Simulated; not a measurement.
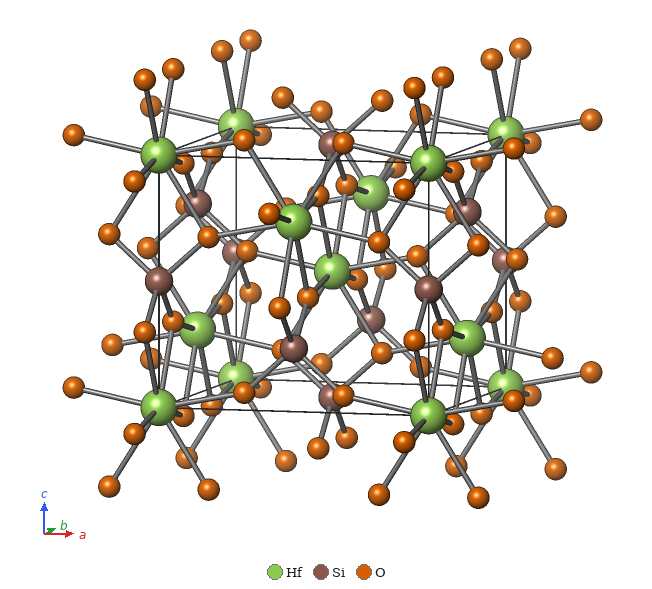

The crystal in a ball-and-stick representation, seen slightly off an axis. One conventional unit cell is framed, with atoms on its boundary repeated. A few atoms beyond the faces are included.

HfSiO4, space group I4_1/amd (No. 141), a = 6.65 Å, b = 6.65 Å, c = 6.01 Å, α = 90.00°, β = 90.00°, γ = 90.00°.

Level of theory and settings: DFT PBE, scalar-relativistic, plane waves, PAW, a basis cut at 420 eV, k-points about 0.23 Å⁻¹ apart, no spin polarisation.

Classify it as metallic or gapped, with the value.

An insulator at this level, with a gap of 5.33 eV on the k-mesh (the true edges may lie between mesh points, so the gap can be somewhat smaller).

The initial geometry was a structure as deposited in the Crystallography Open Database. Relaxation method: DFT PBE, scalar-relativistic, plane waves, PAW.

Run time: the PBE cell relaxation behind this (12 atoms in its input) took 97 s of wall time on one thread of Intel Xeon at 2.7 GHz, with a peak memory of 0.56 GiB. The host was shared, and the program was a development build.
